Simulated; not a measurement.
**InP: single-point calculation**

System: InP (F-43m, 2 atoms in the cell).
Method: DFT, PBE, plane waves, PAW, spin-polarised.

The structure derives from an entry of the Crystallography Open Database. Some settings of this run were made unusual or wrong on purpose.

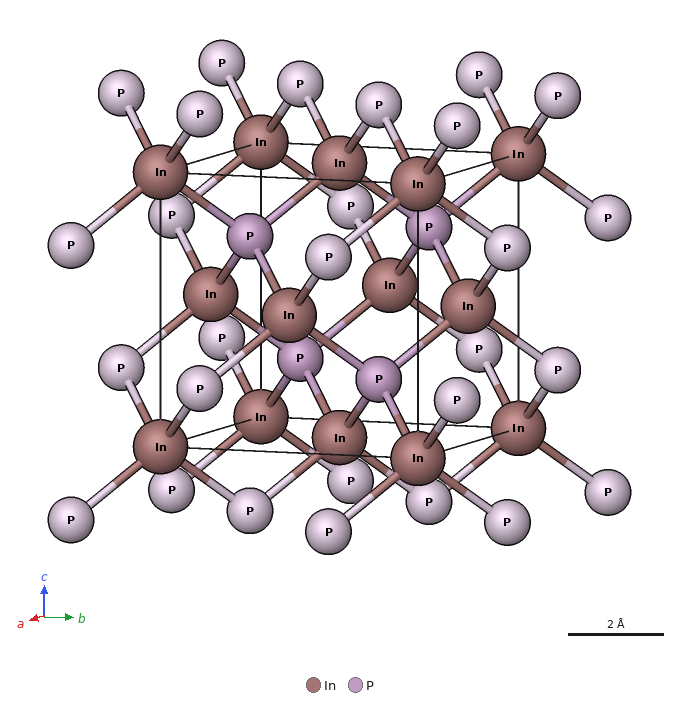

*The structure (ball-and-stick view of the cell 4 times as large as that of the calculation, set on its symmetry axes, seen slightly off an axis; neighbours outside the cell are drawn fainter). An atom can appear more than once, as a periodic image.*

Near neighbours in the periodic cell (some may lie outside the picture): In has 4 P at 2.54 Å; P has 4 In at 2.54 Å.

What the run reported:

```csv
quantity,value
outcome,converged
space group (tolerance 0.01 Å),F-43m (216)
electrons treated,18
free energy,−6353.9810 eV
Fermi energy,7.356 eV
net moment of the cell,0.00 μB
integrated absolute moment,0.00 μB
pressure,3.34 GPa
largest force (length of the vector),under 0.001 eV/Å
hardware,"4 threads of Arm Neoverse V1, 24 GiB of memory available, shared host"
wall time,2.4 s (CPU time 8.8 s)
peak memory,0.34 GiB
```

Remarks:

The input was spoiled on purpose: a spin that needn't suit the system (`magnetization`). It hardly changed the energy here: the run converged to that of the sound run within 1 meV per atom. The program warns: starting moments were lost or changed.

The input:
```yaml
crystal:
  lattice:
    - [0.0, 2.9305005221, 2.9305005221]
    - [2.9305005221, 0.0, 2.9305005221]
    - [2.9305005221, 2.9305005221, 0.0]
  atoms:
    - { symbol: In, position: [0.0, 0.0, 0.0] }
    - { symbol: P, position: [0.75, 0.75, 0.75] }
basis:
  ecutwfc: 420
  ecutrho_ratio: 4
kpoints:
  mp_grid: { grid: [8, 8, 8] }
hamiltonian:
  xc: pbe
scf:
  occupations: { method: gaussian, width: 0.05 }
  max_iter: 80
output:
  forces: true
  stress: true
magnetization:
  spin_polarized: true
  initial_magnetization: 15
```

Command:
```bash
dft run input.yaml --threads 4 --pin off --max-ram 8192MiB --backend cpu --events-out ev --progress --plain --runs-dir out
```

Log:
```
Engine: dft, aarch64-unknown-linux-gnu
Pseudopotentials: kind: paw
Pseudopotential: In, paw, valence charge 13, recommended cutoff 420 eV (normal), In.paw
Pseudopotential: P, paw, valence charge 5, recommended cutoff 420 eV (normal), P.paw
Functional definition: PBE
  parameter kappa = 0.804
  parameter beta = 0.06672455060314922
  exchange = pbe_x(kappa = kappa, mu = beta*pi^2/3)
  correlation = pbe_c(beta = beta)
Crystal: 2 atoms, lattice volume = 50.333 Å³
Basis set: ecut = 420 eV, 941 PW (Γ), exchange–correlation on 60×60×60 points (8 copies of the dense FFT grid, shifted against one another)
Bands: 21, of which v1, the nominal top of the filled ones, is band 9 counted from 1 (8 counted from 0)
Symmetry: 24 space group operations
Space group: F-43m (ITA 216), of the structure as read, at distance tolerance 3.7e-5 Å
Magnetic group: BNS 216.74 (UNI 1576), of the structure as read, at distance tolerance 3.7e-5 Å
k-points: 29 of 512 (time reversal used)
Non-local potential: In, projectors of the file, l = 0: 2, l = 1: 2, l = 2: 2, l = 3: 2
Non-local potential: P, projectors of the file, l = 0: 2, l = 1: 2, l = 2: 2
PAW form: soft (Blöchl's): semilocal exchange-correlation on the pseudo side does not see the compensation charge
PAW one-centre angular grid: In, 590 points (default); XC on 64 Gauss nodes
PAW one-centre angular grid: P, 110 points (default); XC on 64 Gauss nodes
Initial density: superposition of atomic densities (chi_scale 0.1, normalization cell)
Starting moments: Σ|m| = 15 μB on 2 of 2 sites
Initial wavefunctions: pseudopotential atomic-orbital guess
Functional: x = pbe(κ = 0.804, μ = 0.2195149727645171), c = pbe(β = 0.06672455060314922)
SCF iter   1: F=—  HF=-6249.499391 eV  |F-HF|=—  |Δ(HF+E_count)|=         —  Δρ=2.46e-1 (↑2.46e-1 ↓8.04e-2)  dr2=7.07e1  dr2_m=3.86e0  M=15.000 μB ∫|m|=15.000 μB  β_m=1.00  ethr=3.10e-3  ⟨swp⟩=7.9  Hψ=7218  notcnv=0
preconditioner: auto → Kerker (q_TF=auto, 2.299 Å⁻¹)  [metal: Δε(μ)=0.003 eV  Ē_g=n/a eV  σ=0.050 eV  W_gap=0.03  n_scr=14 (ndim 8)  ℏωp=16.2 eV  f_vac=0.000  D(μ)=14.83/eV (n_scr^D=330)]
spin=Collinear: Kerker preconditioning applied to the charge; magnetization (m = ρ↑ − ρ↓) channel mixes plain (no charge-response kernel on spin).
SCF iter   2: F=—  HF=-6342.576534 eV  |F-HF|=—  |Δ(HF+E_count)|=         —  Δρ=2.56e-1 (↑1.71e-1 ↓2.56e-1)  dr2=5.70e0  dr2_m=2.04e1  M=1.332 μB ∫|m|=1.332 μB  β_m=0.30  ethr=3.10e-3  ⟨swp⟩=4.1  Hψ=3890  notcnv=0  defer=86
Mixer restart at iter 2: flushing history
preconditioner: auto → none  [insulator: Δε(μ)=0.058 eV  Ē_g=22.747 eV  σ=0.050 eV  W_gap=0.53  n_scr=14 (ndim 8)  ℏωp=22.2 eV  f_vac=0.000  D(μ)=2.31/eV (n_scr^D=14)  ε∞_Penn≈2.0]
SCF iter   3: F=—  HF=-6346.389360 eV  |F-HF|=—  |Δ(HF+E_count)|=    3.81e0  Δρ=1.73e-1 (↑1.37e-1 ↓1.73e-1)  dr2=1.08e0  dr2_m=1.09e1  M=0.542 μB ∫|m|=0.551 μB  β_m=0.30  ethr=3.10e-3  ⟨swp⟩=3.2  Hψ=2881  notcnv=0  defer=86
SCF iter   4: F=—  HF=-6349.932909 eV  |F-HF|=—  |Δ(HF+E_count)|=    3.54e0  Δρ=1.15e-1 (↑1.09e-1 ↓1.15e-1)  dr2=1.06e-1  dr2_m=5.75e0  M=0.121 μB ∫|m|=0.261 μB  β_m=0.30  ethr=3.10e-3  ⟨swp⟩=3.0  Hψ=3163  notcnv=0  defer=136
SCF iter   5: F=—  HF=-6352.004618 eV  |F-HF|=—  |Δ(HF+E_count)|=    2.07e0  Δρ=8.00e-2 (↑7.86e-2 ↓8.00e-2)  dr2=1.24e-2  dr2_m=2.90e0  M=0.024 μB ∫|m|=0.179 μB  β_m=0.30  ethr=5.88e-4  ⟨swp⟩=2.7  Hψ=2005  notcnv=0  defer=152
SCF iter   6: F=—  HF=-6353.028512 eV  |F-HF|=—  |Δ(HF+E_count)|=    1.02e0  Δρ=5.63e-2 (↑5.63e-2 ↓5.51e-2)  dr2=1.97e-3  dr2_m=1.43e0  M=0.004 μB ∫|m|=0.136 μB  β_m=0.30  ethr=6.89e-5  ⟨swp⟩=3.1  Hψ=2201  notcnv=0  defer=152
Mixer restart at iter 6: flushing history
spin-set hold released at iteration 6 (site moments contracting): the magnetisation degrees of freedom join the quasi-Newton model from the next iteration; the mixer history was flushed
SCF iter   7: F=—  HF=-6353.510820 eV  |F-HF|=—  |Δ(HF+E_count)|=   4.82e-1  Δρ=3.94e-2 (↑3.94e-2 ↓3.89e-2)  dr2=5.87e-4  dr2_m=7.06e-1  M=0.004 μB ∫|m|=0.106 μB  β_m=0.65  ethr=1.09e-5  ⟨swp⟩=2.7  Hψ=2196  notcnv=0  defer=150
SCF iter   8: F=—  HF=-6353.980000 eV  |F-HF|=—  |Δ(HF+E_count)|=   4.69e-1  Δρ=8.19e-4 (↑7.43e-4 ↓8.19e-4)  dr2=1.04e-4  dr2_m=2.58e-4  M=0.000 μB ∫|m|=0.021 μB  β_m=0.68  ethr=3.26e-6  ⟨swp⟩=3.0  Hψ=2648  notcnv=0  defer=150
SCF iter   9: F=—  HF=-6353.980438 eV  |F-HF|=—  |Δ(HF+E_count)|=   4.38e-4  Δρ=4.51e-4 (↑4.51e-4 ↓3.23e-4)  dr2=4.13e-5  dr2_m=6.51e-5  M=0.000 μB ∫|m|=0.011 μB  β_m=0.75  ethr=5.80e-7  ⟨swp⟩=2.1  Hψ=1762  notcnv=0  defer=150
SCF iter  10: F=—  HF=-6353.980984 eV  |F-HF|=—  |Δ(HF+E_count)|=   5.46e-4  Δρ=2.41e-4 (↑1.40e-4 ↓2.41e-4)  dr2=3.06e-5  dr2_m=1.37e-5  M=0.000 μB ∫|m|=0.005 μB  β_m=0.73  ethr=2.29e-7  ⟨swp⟩=2.1  Hψ=1708  notcnv=0  defer=150
SCF iter  11: F=—  HF=-6353.981008 eV  |F-HF|=—  |Δ(HF+E_count)|=   2.37e-5  Δρ=2.29e-5 (↑2.29e-5 ↓1.18e-5)  dr2=3.86e-7  dr2_m=9.87e-8  M=0.000 μB ∫|m|=0.000 μB  β_m=0.69  ethr=1.70e-7  ⟨swp⟩=2.1  Hψ=1470  notcnv=0  defer=150
SCF iter  12: F=—  HF=-6353.981008 eV  |F-HF|=—  |Δ(HF+E_count)|=   1.19e-7  Δρ=7.30e-6 (↑5.66e-6 ↓7.30e-6)  dr2=7.89e-9  dr2_m=1.71e-8  M=0.000 μB ∫|m|=0.000 μB  β_m=0.75  ethr=5.56e-10  ⟨swp⟩=5.0  Hψ=3021  notcnv=0
SCF iter  13: F=—  HF=-6353.981008 eV  |F-HF|=—  |Δ(HF+E_count)|=   6.49e-8  Δρ=1.61e-6 (↑1.56e-6 ↓1.61e-6)  dr2=8.74e-11  dr2_m=1.14e-9  M=0.000 μB ∫|m|=0.000 μB  β_m=0.87  ethr=4.39e-11  ⟨swp⟩=3.9  Hψ=2595  notcnv=0
SCF iter  14: F=—  HF=-6353.981008 eV  |F-HF|=—  |Δ(HF+E_count)|=   5.45e-9  Δρ=2.09e-7 (↑2.09e-7 ↓2.04e-7)  dr2=1.17e-12  dr2_m=1.95e-11  M=0.000 μB ∫|m|=0.000 μB  β_m=0.94  ethr=1.00e-12  ⟨swp⟩=3.0  Hψ=2208  notcnv=0
SCF iter  15: F=-6353.981008 eV  HF=-6353.981008 eV  |F-HF|=9.09e-13  |Δ(HF+E_count)|=  8.73e-11  Δρ=1.58e-8 (↑1.56e-8 ↓1.58e-8)  dr2=2.77e-14  dr2_m=1.08e-13  M=0.000 μB ∫|m|=0.000 μB  ethr=1.00e-12  ⟨swp⟩=2.0  Hψ=1937  notcnv=0
SCF 1 converged in 15 iterations: F = -6353.981008 eV  dr2 = 2.77e-14
  greatest PAW one-centre occupation: 0.981 electrons in one spin orbital (limit 2), on the In atom at site 0 (counted from 0), in its partial waves of l = 2
```

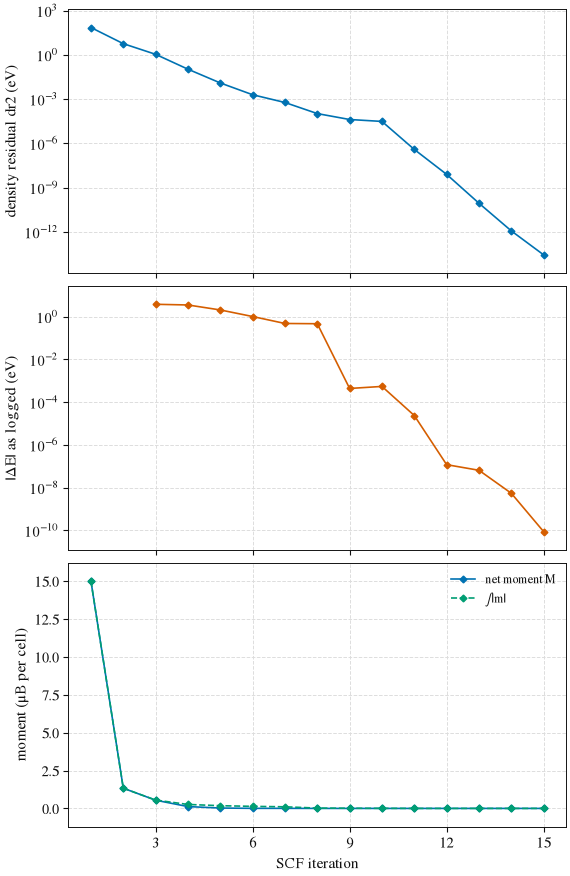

*Convergence of the self-consistent field: density residual dr2, size of the energy change and magnetic moment against the SCF iteration.*

The residual falls at every step. The net moment goes from 15.0 to 0.0 μB per cell, and ∫|m| falls to zero.

```
WARN: the starting moments were not kept: the SCF closed with an absolute magnetisation of 4.4e-7 μB, where they sum to 15 μB in size (2 sites). That is at most 0.1 of that sum. Measured as dr2_m measures the in/out step, that magnetisation stands 3.5e-14 eV from none, at or under the dr2_threshold of 1.0e-7 eV: it is no larger than a step whose dr2_m would equal this threshold. The system may hold no moment; this SCF shows only that its start led to no more than that. To try another start: raise the starting moments (crystal.atoms[].spin, magnetization.per_species, magnetization.initial_magnetization, or on a non-collinear deck that types none of these the spinor_matrix: blocks that start its atoms; where the total moment is fixed, keep their sum and leave initial_magnetization as it is; typed ones take the place of any that the run laid by itself, positive ones on a crystal's lanthanoids without a Hubbard term where scf.initial_density.shell_occupations: [] is typed) or, if the notice of its spin-set hold's release reads "site moments contracting" or "site moments show no strong build", lengthen the hold (scf.mixing.spin_hold: { on: { confirm: 4 } }). Each may lead to a state that holds a moment. A second SCF, from the converged charge density, with the starting moments and any scf.initial_density.shell_occupations laid on it anew, would have followed, and was not run: the deck does not ask for one (magnetization.retry_lost_moments is false, the default). To let it run, set magnetization.retry_lost_moments: true and run the deck again, where that key's refused combinations let it; where memory then withholds it, that run's warning says so.
SCF converged after 15 iterations
Magnetization: 0.0000 μB (9.0000 up, 9.0000 down)
Absolute magnetization: 0.0000 μB (∫|ρ↑−ρ↓|, with the PAW one-centre terms)
Spin contamination: 0.0000 ħ² per cell (⟨S²⟩ above its minimum at these occupations)
Per-site moments (μB) at R_I (Å): [(-1.56665398634767e-8, 1.0468787579011414), (-2.990611776101558e-8, 1.0468787579011414)]
Free energy (F): -6353.981008 eV
Harris-Foulkes:  -6353.981008 eV  (|F-HF|=9.09e-13)
Internal energy: -6353.981008 eV  (E = F + TS)
E sigma→0 (E₀):  -6353.981008 eV
Fermi energy:    7.355892 eV
--- Per-component energies (eV) ---
  E_band       = -52.086951
  E_kinetic    = 313.783833
  E_local      = -1398.250442  (includes V_loc(G=0)·N_el)
  E_nonlocal   = 401.495901
  E_hartree    = 551.619476
  E_xc         = -276.703174
  E_vxc        = -160.008731  (∫ρ·V_xc dr)
  E_paw        = -4725.218562  (= ΣΔE_a)
  E_vpaw       = -312.346498  (= ΣTr[D̂ρ^β])
  E_aug_tail   = 0.000030  (compensation charges beyond the density's cutoff)
  E_ewald      = -1220.708069
  E_smearing   = -0.000000  (= −TS)
  E_closure    = 0.000000  (closes the sum)
  Σ components = -6353.981008   (vs F -6353.981008, Δ=0.00e0)
--- Forces (eV/Å), atoms counted from 1 ---
  atom   1  In    -0.00000000     0.00000000     0.00000000
  atom   2  P      0.00000000    -0.00000000     0.00000000
  max |Σ_I F_I| component: 9.25e-17 eV/Å
--- Stress (GPa, compression-positive) ---
        3.335867       0.000000      -0.000000
       -0.000000       3.335867       0.000000
       -0.000000       0.000000       3.335867
  P = ⅓ Tr σ = 3.3359 GPa (33.359 kbar)
```
